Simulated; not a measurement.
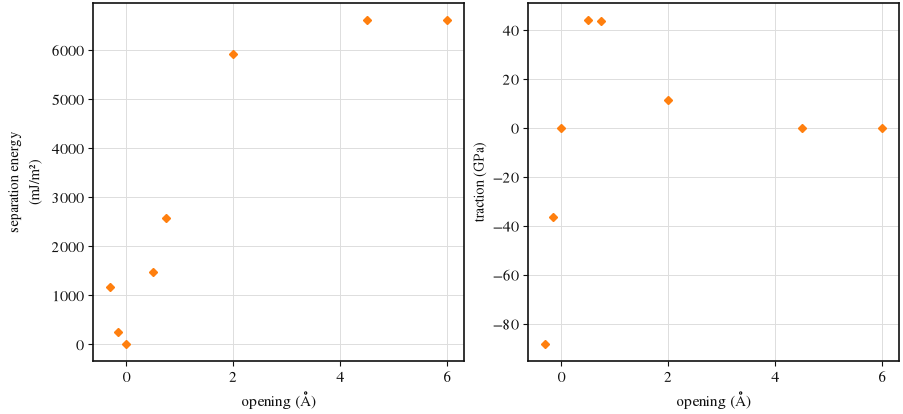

The figure shows the separation energy and traction against opening for W, space group Im-3m (No. 229).

Structure:
```xyz
4
Lattice="-1.5918 1.5918 -1.5918 -1.5918 -1.5918 1.5918 0.0000 6.3671 6.3671" Properties=species:S:1:pos:R:3 pbc="T T T"
W     0.0000    5.5712    5.5712
W    -1.5918    0.7959    0.7959
W     0.0000    2.3877    2.3877
W    -1.5918    3.9794    3.9794
```

How it was computed, with an electronic-structure code: rigid opening of a crystal across a plane by lengthening cell vector c along the normal, one cut a cell, unrelaxed, by plane-wave density functional theory with PAW datasets, free energies less that of the undisturbed cell; scalar-relativistic. Level: PBE, no spin polarisation.

wave cutoff 420 eV; k mesh 22×22×7; occupations Gaussian; smearing width 0.15 eV; k shift (0, 0, 0) (mesh steps); start relaxed; height of the cut 0 (fraction of cell vector c).

The points at opening 0.25 Å, 1.00 Å, 1.50 Å and 3.00 Å are left out of the plot. What values does the calculation give there?

| opening (Å) | separation energy (mJ/m²) | traction (GPa) |
| --- | --- | --- |
| 0.25 | 471.9 | 33 |
| 1.00 | 3607.6 | 38 |
| 1.50 | 5094.1 | 22 |
| 3.00 | 6500.1 | 2 |

Cost: 12 of the runs behind this (PBE single point; inputs of 4 atoms) took 16 to 54 s of wall time each (median 23 s), on 2 threads of AMD EPYC 7R32 (Zen 2). Launch command: `dft run input.yaml --threads 2 --pin off --max-ram 5120MiB --backend cpu --events-out ev --progress --plain --runs-dir out`. The hosts were shared, so the times are rough. The program was a development build.
